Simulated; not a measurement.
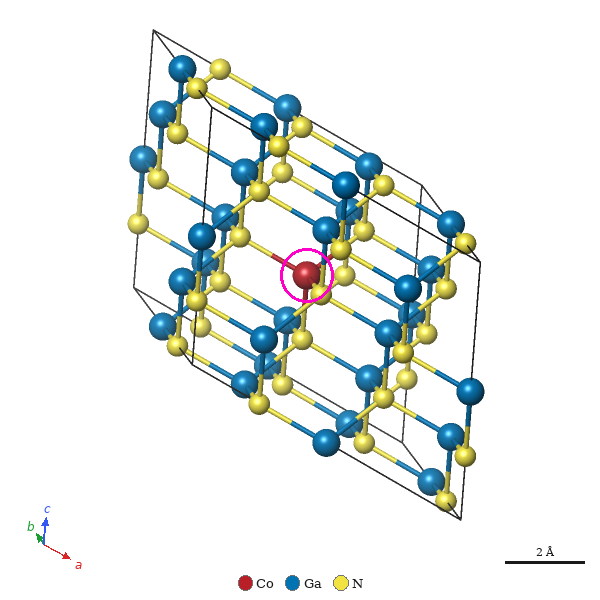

The structure above is drawn in ball-and-stick style and viewed slightly off an axis. Thin lines show the supercell, with boundary atoms drawn in all their periodic places. The host is GaN, in a cell of 32 sites, and the cell is neutral. A ring marks the defect's site.

Question: Describe the defect.

Answer: Cobalt on a gallium site (a substitutional impurity). It is bonded to four N in a tetrahedral arrangement at about 2.0 Å.

Electronic-structure method: unnamed code, DFT PBE, scalar-relativistic, plane waves, PAW. Parameters: E_cut = 420 eV, the zone sampled with 2×2×2 points, Gaussian smearing of 0.01 eV, collinear spins.

Question: Is the defect magnetic?

Answer: Yes, a net moment of 4.0 μB per cell in this solution.

The atoms were relaxed in the host's cell with DFT PBE, scalar-relativistic, plane waves, PAW.

Time and hardware: the PBE relaxation behind this (32 atoms in its input) took 2.1 min of wall time on 4 threads of Arm Neoverse V1, with a peak memory of 1.7 GiB. The machine was shared, and the program was a development build.
